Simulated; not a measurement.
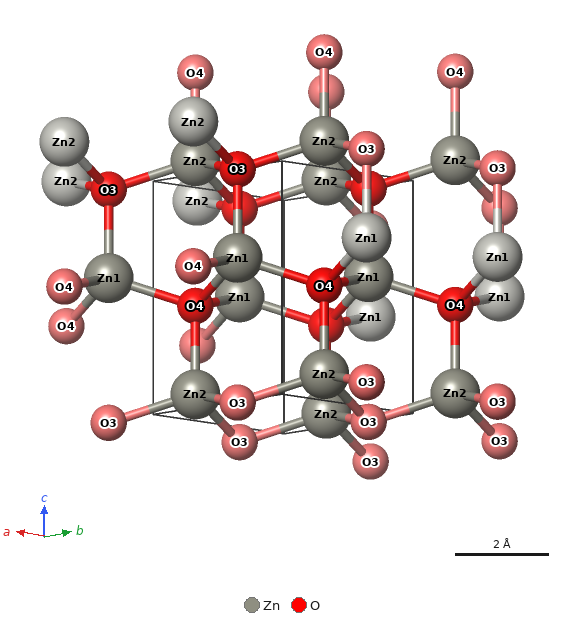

Fig. 1: The structure as given in the input (ball-and-stick view of the cell of the calculation, repeated 2 × 2 × 1, seen at an oblique angle; neighbours outside the cell are drawn fainter; atoms are numbered from 1 in the order of the input). Near neighbours in the crystal (not all of them lie inside the picture): Zn has 4 O at 1.97 to 1.98 Å; O has 4 Zn at 1.97 to 1.98 Å.

# From ZnO to PbO

System: ZnO (4 atoms in the cell).
Method of run A: DFT r2SCAN, scalar-relativistic, plane waves, PAW, no spin polarisation.
System of run B: PbO (4 atoms in the cell).

On run A: The structure derives from a Materials Project entry. On run B: The structure was made by swapping elements on the sites of another compound; it need not be a known phase. It belongs to a series of runs on one base structure; here: band edges sought over the zone. Text and figures count atoms from 1; the logs count them from 0 in places.

## The input, run A
```yaml
crystal:
  lattice:
    - [3.2348692153, 0.0, 0.0]
    - [-1.6174346076, 2.8014789184, 0.0]
    - [0.0, 0.0, 5.2123115382]
  atoms:
    - { symbol: Zn, position: [0.6666666667, 0.3333333333, 0.5004294475] }
    - { symbol: Zn, position: [0.3333333333, 0.6666666667, 0.0004294475] }
    - { symbol: O, position: [0.6666666667, 0.3333333333, 0.8798805525] }
    - { symbol: O, position: [0.3333333333, 0.6666666667, 0.3798805525] }
basis:
  ecutwfc: 500
kpoints:
  mp_grid: { grid: [12, 12, 6] }
  band_path: { path: [VBM, CBM], npoints: 2 }
hamiltonian:
  xc: r2scan
scf:
  occupations: { method: gaussian, width: 0.02 }
output:
  forces: true
  stress: true
  eigenvalues: true
checkpoint:
  read: start.run
  write: ck
  compress: false
  write_wavefunctions: false
  write_every: 100000
```

Command:
```bash
dft run input.yaml --threads 1 --pin off --max-ram 2560MiB --backend cpu --events-out ev --progress --plain --runs-dir out
```

Hardware: 1 thread of Intel Xeon @ 2.50GHz (Skylake/Cascade Lake), 189 GiB of memory available, shared host.

## Output, shortened to warnings, some set-up lines, iterations and results (run A)
```
Basis set: ecut = 500 eV, 1165 PW (Γ), exchange–correlation on 96×96×160 points (64 copies of the dense FFT grid, shifted against one another)
Symmetry: 12 space group operations
k-points: 76 of 864 (time reversal used)
Initial density: read from a saved state, or passed on in memory by an earlier SCF of this step, an earlier step, the calling program or the single point that the run made first
[...]
SCF iter   1: F=—  HF=-7789.852951 eV  |F-HF|=—  |Δ(HF+E_count)|=         —  Δρ=4.00e-7  dr2=7.17e-11  dr2_τ=5.56e-12  ethr=1.60e-7  ⟨swp⟩=3.0  Hψ=12190  notcnv=0
SCF iter   2: F=-7789.852951 eV  HF=-7789.852951 eV  |F-HF|=5.46e-11  |Δ(HF+E_count)|=   3.35e-9  Δρ=4.37e-7  dr2=7.09e-11  dr2_τ=8.57e-12  ethr=1.00e-12  ⟨swp⟩=5.3  Hψ=6927  …
SCF 1 converged in 2 iterations: F = -7789.852951 eV  dr2 = 7.09e-11
NSCF: frozen V_eff on 28 k-points
NSCF: frozen V_eff on 28 k-points
NSCF: frozen V_eff on 2 k-points
NSCF: frozen V_eff on 3 k-points
NSCF: frozen V_eff on 3 k-points
NSCF: frozen V_eff on 3 k-points
NSCF: frozen V_eff on 3 k-points
NSCF: frozen V_eff on 3 k-points
NSCF: frozen V_eff on 3 k-points
SCF converged after 2 iterations
Free energy (F): -7789.852951 eV
Harris-Foulkes:  -7789.852951 eV  (|F-HF|=5.46e-11)
Internal energy: -7789.852951 eV  (E = F + TS)
E sigma→0 (E₀):  -7789.852951 eV
Fermi energy:    7.588319 eV
--- Per-component energies (eV) ---
  E_band       = 49.667120
  E_kinetic    = 612.817197
  E_local      = -4005.854969  (includes V_loc(G=0)·N_el)
  E_nonlocal   = 1342.598804
  E_hartree    = 1653.149909
  E_xc         = -392.763676
  E_vxc        = -315.766625  (∫ρ·V_xc dr)
  E_paw        = -4029.067271  (= ΣΔE_a)
  E_vpaw       = -909.575938  (= ΣTr[D̂ρ^β])
  E_aug_tail   = 0.001862  (compensation charges beyond the density's cutoff)
  E_vtau       = 19.147184  (kinetic-family band-sum trace: ∫τ·v_τ [+ j·A + Jᵃ·Aᵃ] dr)
  E_ewald      = -2970.305689
  E_core_change = -0.429119  (= ΣΔE_core)
  E_smearing   = -0.000000  (= −TS)
  E_closure    = -0.000000  (closes the sum)
  Σ components = -7789.852951   (vs F -7789.852951, Δ=0.00e0)
--- Forces (eV/Å), atoms counted from 1 ---
  atom   1  Zn    -0.00000000     0.00000000    -0.00358577
  atom   2  Zn     0.00000000    -0.00000000    -0.00358577
  atom   3  O     -0.00000000    -0.00000000     0.00371145
  atom   4  O      0.00000000     0.00000000     0.00371145
  max |Σ_I F_I| component: 2.51e-4 eV/Å
--- Stress (GPa, compression-positive) ---
       -0.003005       0.000000      -0.000000
       -0.000000      -0.003005       0.000000
       -0.000000       0.000000       0.020000
  P = ⅓ Tr σ = 0.0047 GPa (0.047 kbar)
```

The input of run B differs as follows (lines with − go, lines with + come):
```diff
-    - [3.2348692153, 0.0, 0.0]
-    - [-1.6174346076, 2.8014789184, 0.0]
-    - [0.0, 0.0, 5.2123115382]
+    - [4.1975663381, 0.0, 0.0]
+    - [-2.0987831691, 3.6351990829, 0.0]
+    - [0.0, 0.0, 5.6224978187]
-    - { symbol: Zn, position: [0.6666666667, 0.3333333333, 0.5004294475] }
-    - { symbol: Zn, position: [0.3333333333, 0.6666666667, 0.0004294475] }
-    - { symbol: O, position: [0.6666666667, 0.3333333333, 0.8798805525] }
-    - { symbol: O, position: [0.3333333333, 0.6666666667, 0.3798805525] }
+    - { symbol: Pb, position: [0.6666666667, 0.3333333333, 0.482938815] }
+    - { symbol: Pb, position: [0.3333333333, 0.6666666667, -0.017061185] }
+    - { symbol: O, position: [0.6666666667, 0.3333333333, 0.897371185] }
+    - { symbol: O, position: [0.3333333333, 0.6666666667, 0.397371185] }
-  mp_grid: { grid: [12, 12, 6] }
+  mp_grid: { grid: [6, 6, 6] }
```

Predict how the results change.

The total energies belong to different systems, so their difference says nothing on which is more stable or more accurate. The gap on the mesh goes from 1.24 to 1.99 eV. The volume per atom goes from 11.81 to 21.45 Å³. The irreducible k-points go from 76 to 28. The plane waves at Γ go from 1165 to 2211. On the same kind of shared host run B took about 1.6 times as long.

## Output, shortened to warnings, some set-up lines, iterations and results (run B)
```
Basis set: ecut = 500 eV, 2211 PW (Γ), exchange–correlation on 128×128×180 points (64 copies of the dense FFT grid, shifted against one another)
Symmetry: 12 space group operations
k-points: 28 of 216 (time reversal used)
Initial density: read from a saved state, or passed on in memory by an earlier SCF of this step, an earlier step, the calling program or the single point that the run made first
[...]
SCF iter   1: F=—  HF=-24977.659025 eV  |F-HF|=—  |Δ(HF+E_count)|=         —  Δρ=1.01e-6  dr2=1.09e-9  dr2_τ=7.85e-11  ethr=1.26e-7  ⟨swp⟩=3.7  Hψ=5217  notcnv=0
SCF iter   2: F=-24977.659025 eV  HF=-24977.659025 eV  |F-HF|=2.00e-9  |Δ(HF+E_count)|=   3.00e-8  Δρ=1.64e-6  dr2=2.33e-9  dr2_τ=3.20e-10  ethr=2.73e-12  ⟨swp⟩=7.6  Hψ=3315  …
SCF 1 converged in 2 iterations: F = -24977.659025 eV  dr2 = 2.33e-9
NSCF: frozen V_eff on 28 k-points
NSCF: frozen V_eff on 28 k-points
NSCF: frozen V_eff on 28 k-points
NSCF: frozen V_eff on 25 k-points
NSCF: frozen V_eff on 3 k-points
NSCF: frozen V_eff on 11 k-points
NSCF: frozen V_eff on 11 k-points
NSCF: frozen V_eff on 5 k-points
NSCF: frozen V_eff on 8 k-points
NSCF: frozen V_eff on 2 k-points
NSCF: frozen V_eff on 8 k-points
NSCF: frozen V_eff on 3 k-points
SCF converged after 2 iterations
Free energy (F): -24977.659025 eV
Harris-Foulkes:  -24977.659025 eV  (|F-HF|=2.00e-9)
Internal energy: -24977.659025 eV  (E = F + TS)
E sigma→0 (E₀):  -24977.659025 eV
Fermi energy:    8.614110 eV
--- Per-component energies (eV) ---
  E_band       = -161.569551
  E_kinetic    = 923.240323
  E_local      = -3055.871384  (includes V_loc(G=0)·N_el)
  E_nonlocal   = 796.823995
  E_hartree    = 1196.032732
  E_xc         = -564.249753
  E_vxc        = -502.805349  (∫ρ·V_xc dr)
  E_paw        = -21180.995641  (= ΣΔE_a)
  E_vpaw       = -750.114759  (= ΣTr[D̂ρ^β])
  E_aug_tail   = 0.001876  (compensation charges beyond the density's cutoff)
  E_vtau       = 35.091372  (kinetic-family band-sum trace: ∫τ·v_τ [+ j·A + Jᵃ·Aᵃ] dr)
  E_ewald      = -3094.508295
  E_core_change = 1.867123  (= ΣΔE_core)
  E_smearing   = -0.000000  (= −TS)
  E_closure    = 0.000000  (closes the sum)
  Σ components = -24977.659025   (vs F -24977.659025, Δ=0.00e0)
--- Forces (eV/Å), atoms counted from 1 ---
  atom   1  Pb     0.00000000    -0.00000000     0.00381501
  atom   2  Pb    -0.00000000     0.00000000     0.00381501
  atom   3  O     -0.00000000    -0.00000000    -0.00380864
  atom   4  O      0.00000000     0.00000000    -0.00380864
  max |Σ_I F_I| component: 1.28e-5 eV/Å
--- Stress (GPa, compression-positive) ---
       -0.012465      -0.000000       0.000000
       -0.000000      -0.012465      -0.000000
       -0.000000       0.000000      -0.092948
  P = ⅓ Tr σ = -0.0393 GPa (-0.393 kbar)
```

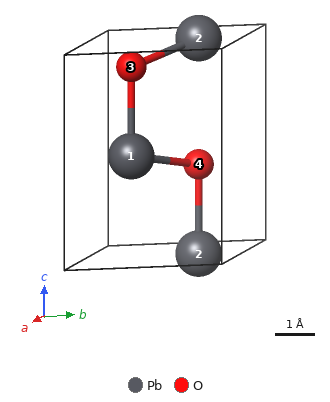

Fig. 2: The input structure of run B (ball-and-stick view of the cell of the calculation, seen slightly off an axis; atoms are numbered from 1 in the order of the input).

## The two runs side by side

| quantity | run A | run B |
| --- | --- | --- |
| outcome | converged | converged |
| free energy per atom (eV) | −1947.4632 | −6244.4148 |
| gap on the mesh (eV) | 1.24 | 1.99 |
| pressure (GPa) | 0.00 | −0.04 |
| volume per atom (Å³) | 11.81 | 21.45 |
| largest force (eV/Å) | 0.004 | 0.004 |
| irreducible k-points | 76 | 28 |
| plane waves at Γ | 1165 | 2211 |
| wall time (shared host) | 34 s | 52 s |

For run B: Spin–orbit coupling is left out, which matters for Pb.
